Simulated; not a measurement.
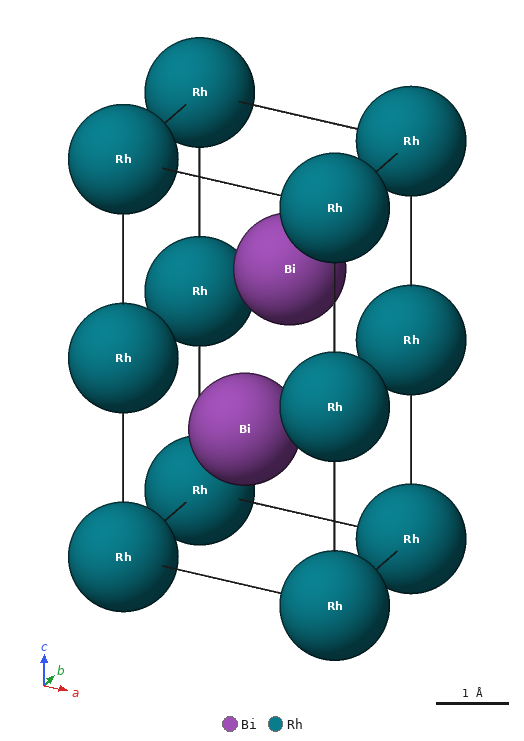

The image is a spheres-only drawing of a crystal, viewed slightly off an axis. The conventional unit cell is outlined; an atom on or near a face, edge or corner is repeated at each equivalent position.

BiRh, nickel arsenide (NiAs) type, space group P6_3/mmc (No. 194), a = 4.175 Å, b = 4.175 Å, c = 5.723 Å, α = 90.00°, β = 90.00°, γ = 120.00°. Starting structure: a structure as deposited in the Crystallography Open Database. Earlier steps of the study may have refined or changed the cell and positions. A calculation with the program used it as input.

This one geometry was computed with an electronic-structure code (DFT, plane waves, PAW) at four levels of theory: PBE with spin-orbit coupling, LDA, r2SCAN and PBE.

Which level gives the highest pressure at this volume, and what does that say about its equilibrium volume?

Highest: PBE with spin-orbit coupling (0.2 GPa) and PBE (0.0 GPa), which points to the largest equilibrium volume. Lowest, with the smallest volume: LDA (-8.3 GPa). Levels within 0.5 GPa of each other can't be told apart.

How does the band gap change with the level of theory?

All levels give a metal.

Collect the results in a table.

| level | cutoff (eV) | k-mesh of the run's cell | gap (eV) | pressure (GPa) |
| --- | --- | --- | --- | --- |
| PBE with spin-orbit coupling | 420 | 12×12×8 | metal | 0.2 |
| LDA | 420 | 12×12×8 | metal | -8.3 |
| r2SCAN | 500 | 12×12×8 | metal | -3.2 |
| PBE | 420 | 12×12×8 | metal | 0.0 |

Gaps are taken on the k-mesh or band path of each run.

Wall-clock times with 4 atoms in the input: LDA single point, 92 s; PBE single point, 92 s; r2SCAN single point, 2.8 min; PBE single point with spin-orbit coupling, 6 min. They ran on one thread (processor not recorded). Each time covers all that its run computed. The program was a development build.
